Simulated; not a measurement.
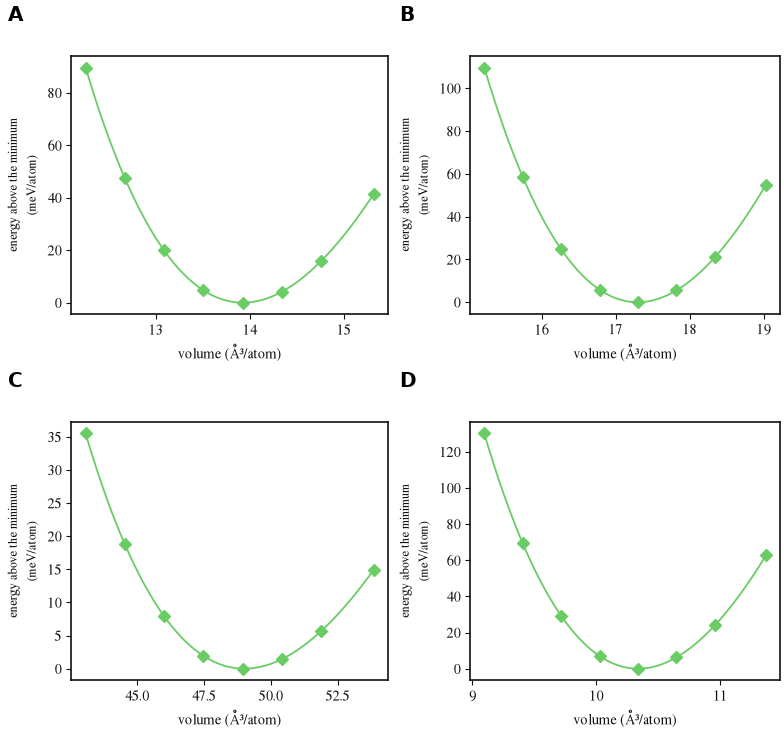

Each panel shows the energy above the minimum against volume for one of these solids: CsI, Pm-3m (No. 221); SiC, P6_3mc (No. 186); Ti, P6_3/mmc (No. 194); YC₂, I4/mmm (No. 139).

How it was computed, with an electronic-structure code: third-order Birch-Murnaghan fit to density functional energies at scaled volumes of the given relaxed cell, shape and atoms relaxed at each volume; energies count from the fitted minimum; plane waves with PAW datasets, Γ-centred k mesh. Level: r2SCAN, no spin polarisation.

Which panel belongs to which solid?

Answer. A is YC₂ (energy above the minimum from 0.0 meV/atom to 89.6 meV/atom, V0 13.93 Å³/atom, B0 113 GPa); B is Ti (energy above the minimum from 0.0 meV/atom to 109.7 meV/atom, V0 17.3 Å³/atom, B0 117 GPa); C is CsI (energy above the minimum from 0.0 meV/atom to 35.5 meV/atom, V0 49.01 Å³/atom, B0 12.1 GPa); D is SiC (energy above the minimum from 0.0 meV/atom to 130.1 meV/atom, V0 10.34 Å³/atom, B0 228 GPa).

Cost: 32 of the runs behind this (inputs of 2 to 4 atoms) took 10 s to 3.7 min of wall time each (median 59 s), on one thread of various AMD EPYC, Arm Neoverse and Intel Xeon processors. The hosts were shared, and the program was a development build.
